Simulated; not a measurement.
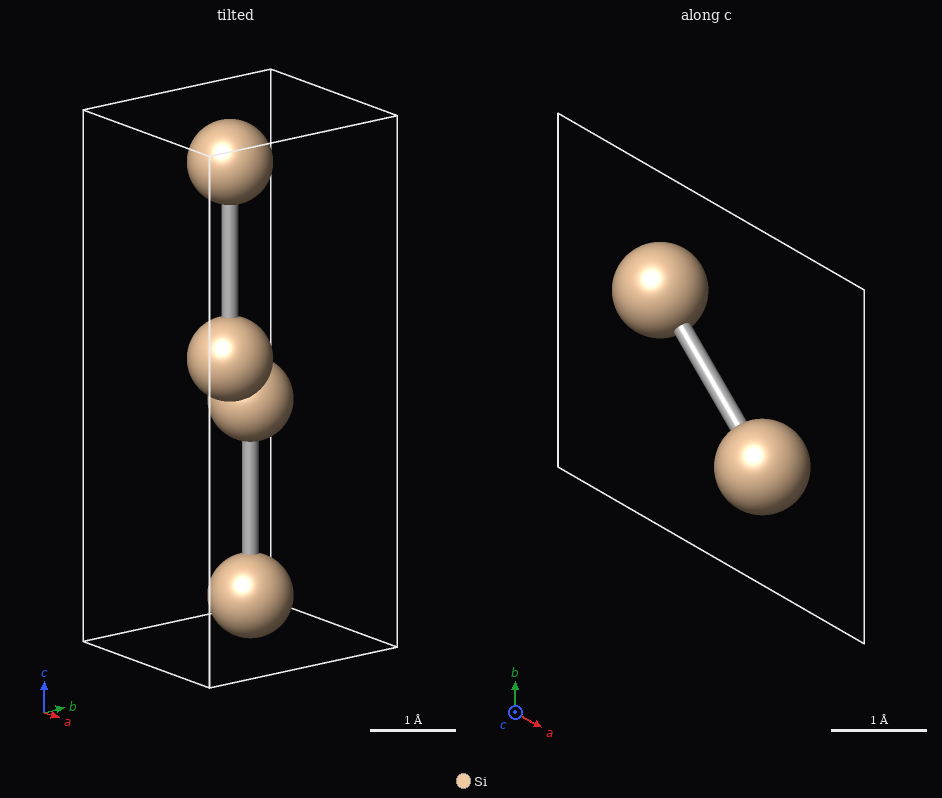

View slightly off an axis and along the c axis, drawn as a ball-and-stick model. The conventional unit cell is outlined; an atom on or near a face, edge or corner is repeated at each equivalent position.

Si, hexagonal diamond (lonsdaleite type), space group P6_3/mmc (No. 194), a = 3.724 Å, b = 3.724 Å, c = 6.341 Å, α = 90.00°, β = 90.00°, γ = 120.00°. It goes back to a structure listed in the Materials Project. The cell was then strained or its atoms displaced on purpose. It was run through an electronic-structure code as a DFT input.

This one geometry was computed with an electronic-structure code (DFT, plane waves, PAW) at three levels of theory: HSE06, PBE and r2SCAN. It was relaxed with r2SCAN and then strained.

Question: How does the band gap change with the level of theory?

Answer: PBE: a gap of 0.36 eV, indirect; r2SCAN: a gap of 0.55 eV, indirect; HSE06: a gap of 0.91 eV, indirect.

Question: Collect the results in a table.

Answer:
| level | cutoff (eV) | k-mesh of the run's cell | gap (eV) | pressure (GPa) |
| --- | --- | --- | --- | --- |
| HSE06 | 420 | 6×6×4 | 0.91 | 6.0 |
| PBE | 420 | 12×12×4 | 0.36 | 7.2 |
| r2SCAN | 500 | 12×12×4 | 0.55 | 6.1 |

Gaps are taken on the k-mesh, the band path or extra points of each run.

Wall-clock times with 4 atoms in the input: PBE single point, 1.4 s; r2SCAN single point, 2.8 s; HSE06 single point, 40 s. They ran on 4 threads of Arm Neoverse V1. Launch command: `dft run input.yaml --threads 4 --pin off --max-ram 4608MiB --backend cpu --events-out ev --progress --plain --runs-dir out`. Each time covers all that its run computed. The hosts were shared, and the program was a development build.
